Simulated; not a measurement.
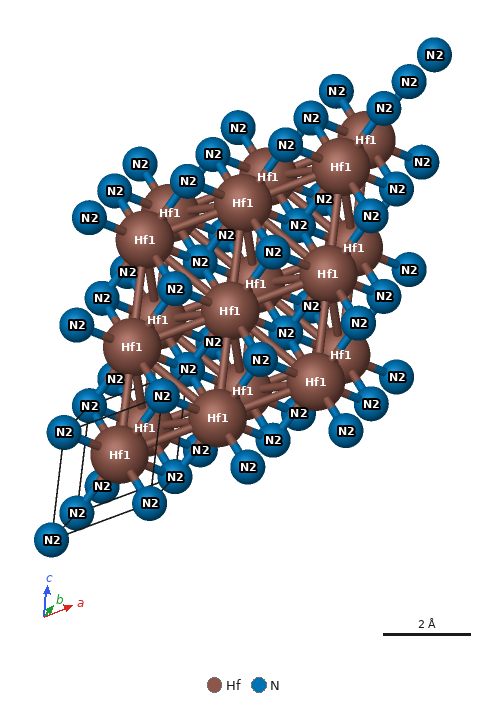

Fig. 1: The structure as given in the input (ball-and-stick view of the reduced cell, repeated 3 × 2 × 3, seen slightly off an axis; atoms are numbered from 1 in the order of the input). An atom can appear more than once, as a periodic image. Near neighbours in the periodic cell (some may lie outside the picture): Hf has 12 Hf at 2.48 to 2.57 Å and 6 N at 1.78 Å; N has 6 Hf at 1.78 Å.

**Mending a single-point calculation on HfN**

System: HfN (2 atoms in the cell).
Method of run A: DFT, PBEsol, plane waves, PAW, no spin polarisation.

The structure derives from an entry of the Crystallography Open Database. Some settings of this run were made unusual or wrong on purpose. Text and figures count atoms from 1; the logs count them from 0 in places.

Input, run A:
```yaml
crystal:
  lattice:
    - [2.47526294, -4.5e-07, -0.00196381]
    - [-1.23763186, 2.14364126, 0.0]
    - [1.23592468, 0.71356144, 2.13201003]
  atoms:
    - { symbol: Hf, position: [0.0, 0.5, 0.5] }
    - { symbol: "N", position: [0.0, 0.0, 0.0] }
basis:
  ecutwfc: 420
kpoints:
  mp_grid: { grid: [12, 12, 13] }
hamiltonian:
  xc: pbesol
scf:
  occupations: { method: gaussian, width: 0.1 }
  max_iter: 75
output:
  forces: true
  eigenvalues: true
  stress: true
```

Launched with:
```bash
dft run input.yaml --threads 2 --pin off --max-ram 5120MiB --backend cpu --events-out ev --progress --plain --runs-dir out
```

Hardware: 2 threads of Arm Neoverse V2, 24 GiB of memory available, shared host.

Output, shortened to warnings, some set-up lines, iterations and results (run A):
```
Basis set: ecut = 420 eV, 211 PW (Γ), exchange–correlation on 36×36×36 points (8 copies of the dense FFT grid, shifted against one another)
Symmetry: 4 space group operations
k-points: 511 of 1872
Initial density: superposition of atomic densities (neutral atoms: chi_scale 0, normalization atom), corrected by the library's trained network
[...]
SCF iter   1: F=—  HF=-15965.677674 eV  |F-HF|=—  |Δ(HF+E_count)|=         —  Δρ=2.58e-1  dr2=6.61e0  ethr=1.77e-3  ⟨swp⟩=5.8  Hψ=54850  notcnv=0
SCF iter   2: F=—  HF=-15964.503134 eV  |F-HF|=—  |Δ(HF+E_count)|=    1.17e0  Δρ=1.72e-1  dr2=3.01e0  ethr=1.77e-3  ⟨swp⟩=3.6  Hψ=22832  notcnv=0  defer=225
SCF iter   3: F=—  HF=-15963.622154 eV  |F-HF|=—  |Δ(HF+E_count)|=   8.81e-1  Δρ=2.31e-2  dr2=4.61e-2  ethr=1.77e-3  ⟨swp⟩=3.6  Hψ=24539  notcnv=0  defer=228
SCF iter   4: F=—  HF=-15963.501887 eV  |F-HF|=—  |Δ(HF+E_count)|=   1.20e-1  Δρ=1.78e-2  dr2=9.76e-3  ethr=1.49e-4  ⟨swp⟩=2.9  Hψ=26412  notcnv=0  defer=225
SCF iter   5: F=—  HF=-15963.510451 eV  |F-HF|=—  |Δ(HF+E_count)|=   8.56e-3  Δρ=2.75e-3  dr2=3.01e-4  ethr=3.15e-5  ⟨swp⟩=2.1  Hψ=22291  notcnv=0  defer=223
SCF iter   6: F=—  HF=-15963.510553 eV  |F-HF|=—  |Δ(HF+E_count)|=   1.02e-4  Δρ=1.70e-4  dr2=8.62e-7  ethr=9.71e-7  ⟨swp⟩=2.6  Hψ=16281  notcnv=0  defer=223
SCF iter   7: F=—  HF=-15963.510563 eV  |F-HF|=—  |Δ(HF+E_count)|=   9.82e-6  Δρ=1.69e-5  dr2=1.44e-8  ethr=3.23e-10  ⟨swp⟩=12.0  Hψ=77321  notcnv=0
SCF iter   8: F=-15963.510563 eV  HF=-15963.510563 eV  |F-HF|=4.37e-11  |Δ(HF+E_count)|=   1.62e-8  Δρ=1.43e-6  dr2=8.16e-11  ethr=4.64e-11  ⟨swp⟩=4.2  Hψ=51770  notcnv=0
SCF 1 converged in 8 iterations: F = -15963.510563 eV  dr2 = 8.16e-11
SCF converged after 8 iterations
Free energy (F): -15963.510563 eV
Harris-Foulkes:  -15963.510563 eV  (|F-HF|=4.37e-11)
Internal energy: -15963.509039 eV  (E = F + TS)
E sigma→0 (E₀):  -15963.509801 eV
Entropy (-TS):   -0.001524 eV (-0.762 meV/atom)
Fermi energy:    47.473739 eV
--- Per-component energies (eV) ---
  E_band       = 920.439773
  E_kinetic    = 655.018242
  E_local      = -2553.175186  (includes V_loc(G=0)·N_el)
  E_nonlocal   = -1172.630947
  E_hartree    = 1513.931404
  E_xc         = -385.652070
  E_vxc        = -378.863737  (∫ρ·V_xc dr)
  E_paw        = -6958.663575  (= ΣΔE_a)
  E_vpaw       = 1342.228760  (= ΣTr[D̂ρ^β])
  E_aug_tail   = 0.000107  (compensation charges beyond the density's cutoff)
  E_ewald      = -7063.616205
  E_core_change = 1.279190  (= ΣΔE_core)
  E_smearing   = -0.001524  (= −TS)
  E_closure    = -0.000000  (closes the sum)
  Σ components = -15963.510563   (vs F -15963.510563, Δ=0.00e0)
--- Forces (eV/Å), atoms counted from 1 ---
  atom   1  Hf     0.00000000     0.00000000     0.00000000
  atom   2  N      0.00000000    -0.00000000     0.00000000
  max |Σ_I F_I| component: 3.94e-31 eV/Å
--- Stress (GPa, compression-positive) ---
      847.342666      -3.307226       3.334464
       -3.307226     851.161522       1.925153
        3.334463       1.925153     851.490843
  P = ⅓ Tr σ = 849.9983 GPa (8499.983 kbar)
```

**Diagnose this run and give a change of the input that cures it.**

A setting was made wrong on purpose: a lattice far too small (`crystal.lattice`). The atoms are squeezed together and the pressure is enormous. The run converged all the same; its numbers are those of the faulty input and shouldn't be used.

A run of the same system that converges differs from this input as follows (lines with − go, lines with + come):
```diff
-    - [2.47526294, -4.5e-07, -0.00196381]
-    - [-1.23763186, 2.14364126, 0.0]
-    - [1.23592468, 0.71356144, 2.13201003]
+    - [3.0940786784, -5.622e-07, -0.0024547626]
+    - [-1.5470398261, 2.6795515801, 0.0]
+    - [1.5449058447, 0.8919518053, 2.6650125408]
-  max_iter: 75
```

Output, shortened to warnings, some set-up lines, iterations and results (run B):
```
Basis set: ecut = 420 eV, 429 PW (Γ), exchange–correlation on 48×48×48 points (8 copies of the dense FFT grid, shifted against one another)
Symmetry: 4 space group operations
k-points: 511 of 1872
Initial density: superposition of atomic densities (neutral atoms: chi_scale 0, normalization atom), corrected by the library's trained network
[...]
SCF iter   1: F=—  HF=-15980.200289 eV  |F-HF|=—  |Δ(HF+E_count)|=         —  Δρ=9.30e-3  dr2=1.65e-2  ethr=1.77e-3  ⟨swp⟩=5.0  Hψ=44652  notcnv=0
SCF iter   2: F=—  HF=-15980.195954 eV  |F-HF|=—  |Δ(HF+E_count)|=   4.33e-3  Δρ=2.74e-3  dr2=1.17e-3  ethr=5.32e-5  ⟨swp⟩=1.5  Hψ=14825  notcnv=0
SCF iter   3: F=—  HF=-15980.195711 eV  |F-HF|=—  |Δ(HF+E_count)|=   2.43e-4  Δρ=9.94e-4  dr2=1.38e-4  ethr=3.77e-6  ⟨swp⟩=2.0  Hψ=12136  notcnv=0
SCF iter   4: F=—  HF=-15980.195693 eV  |F-HF|=—  |Δ(HF+E_count)|=   1.80e-5  Δρ=3.27e-4  dr2=1.65e-5  ethr=4.45e-7  ⟨swp⟩=2.0  Hψ=17951  notcnv=0
SCF iter   5: F=—  HF=-15980.195670 eV  |F-HF|=—  |Δ(HF+E_count)|=   2.31e-5  Δρ=1.06e-4  dr2=1.85e-6  ethr=5.32e-8  ⟨swp⟩=2.0  Hψ=17982  notcnv=0
SCF iter   6: F=-15980.195671 eV  HF=-15980.195671 eV  |F-HF|=4.93e-8  |Δ(HF+E_count)|=   1.46e-6  Δρ=2.64e-5  dr2=9.47e-8  ethr=3.23e-10  ⟨swp⟩=4.9  Hψ=51493  notcnv=0
SCF 1 converged in 6 iterations: F = -15980.195671 eV  dr2 = 9.47e-8
SCF converged after 6 iterations
Free energy (F): -15980.195671 eV
Harris-Foulkes:  -15980.195671 eV  (|F-HF|=4.93e-8)
Internal energy: -15980.192838 eV  (E = F + TS)
E sigma→0 (E₀):  -15980.194255 eV
Entropy (-TS):   -0.002834 eV (-1.417 meV/atom)
Fermi energy:    24.711090 eV
--- Per-component energies (eV) ---
  E_band       = 211.911222
  E_kinetic    = 560.016714
  E_local      = -4606.558177  (includes V_loc(G=0)·N_el)
  E_nonlocal   = -1192.153362
  E_hartree    = 2198.398171
  E_xc         = -359.901630
  E_vxc        = -345.683745  (∫ρ·V_xc dr)
  E_paw        = -6930.380883  (= ΣΔE_a)
  E_vpaw       = 1399.500022  (= ΣTr[D̂ρ^β])
  E_aug_tail   = 0.000094  (compensation charges beyond the density's cutoff)
  E_ewald      = -5650.892956
  E_core_change = 1.279190  (= ΣΔE_core)
  E_smearing   = -0.002834  (= −TS)
  E_closure    = -0.000000  (closes the sum)
  Σ components = -15980.195671   (vs F -15980.195671, Δ=0.00e0)
--- Forces (eV/Å), atoms counted from 1 ---
  atom   1  Hf     0.00000000     0.00000000     0.00000000
  atom   2  N      0.00000000     0.00000000     0.00000000
  max |Σ_I F_I| component: 1.23e-32 eV/Å
--- Stress (GPa, compression-positive) ---
       14.244158      -0.066624       0.008634
       -0.066624      14.321089       0.004985
        0.008635       0.004985      -0.003583
  P = ⅓ Tr σ = 9.5206 GPa (95.206 kbar)
```

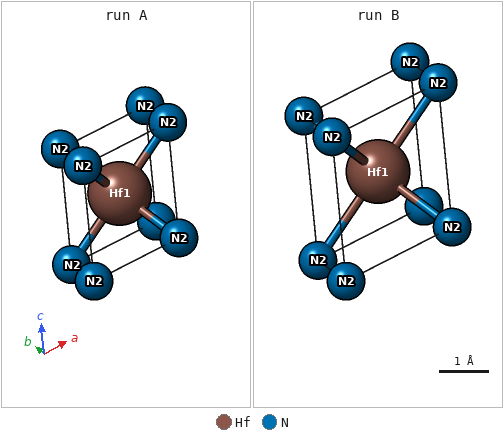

Fig. 2: The two input geometries at one scale (ball-and-stick view of the reduced cell, seen slightly off an axis). No atom moves by more than 0.005 Å relative to the cell. The drawn cell changes as follows: a = b 2.475 → 3.094 Å (+25.0 %), c 2.566 → 3.207 Å (+25.0 %); the volume changes by +95.3 %. Among the contacts that change: Hf1–Hf1 2.569 → 3.211 Å, Hf1–N2 1.785 → 2.231 Å.

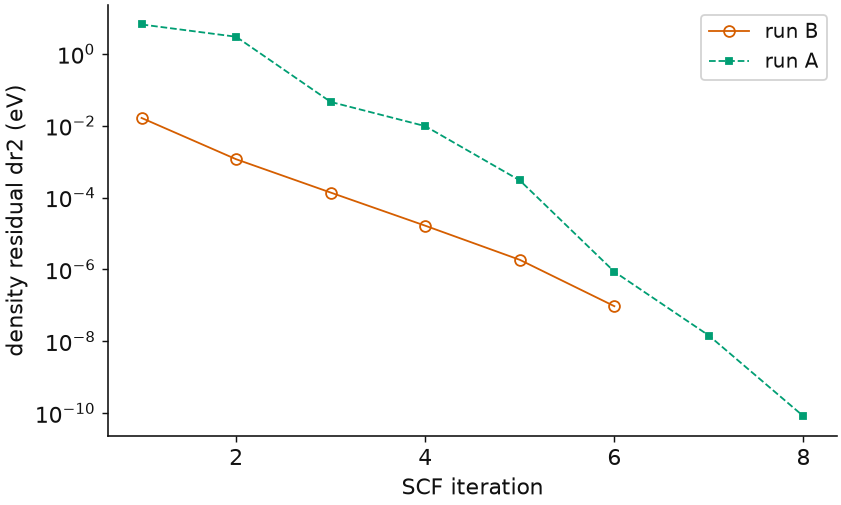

Fig. 3: Convergence of the two runs: density residual dr2 against the SCF iteration. Run B takes 6 iterations in all, and run A takes 8.

The two runs side by side:

| quantity | run A | run B |
| --- | --- | --- |
| outcome | converged | converged |
| free energy per atom (eV) | −7981.7553 | −7990.0978 |
| energy per atom, smearing taken to zero (eV) | −7981.7549 | −7990.0971 |
| gap on the mesh (eV) | 0.00 | 0.00 |
| pressure (GPa) | 850.00 | 9.52 |
| volume per atom (Å³) | 5.66 | 11.05 |
| largest force (eV/Å) | 0.000 | 0.000 |
| SCF iterations | 8 | 6 |
| irreducible k-points | 511 | 511 |
| plane waves at Γ | 211 | 429 |
| wall time (shared host) | 4.8 s | 5.2 s |

With the same functional and potentials, run B lies 8342.6 meV per atom lower. The pressure goes from 850.00 to 9.52 GPa. The volume per atom goes from 5.66 to 11.05 Å³. The SCF takes 6 iterations against 8. The plane waves at Γ go from 211 to 429.

Notes on run B: Spin–orbit coupling is left out, which matters for Hf. The cell holds an odd number of electrons but the run has no spin polarisation.
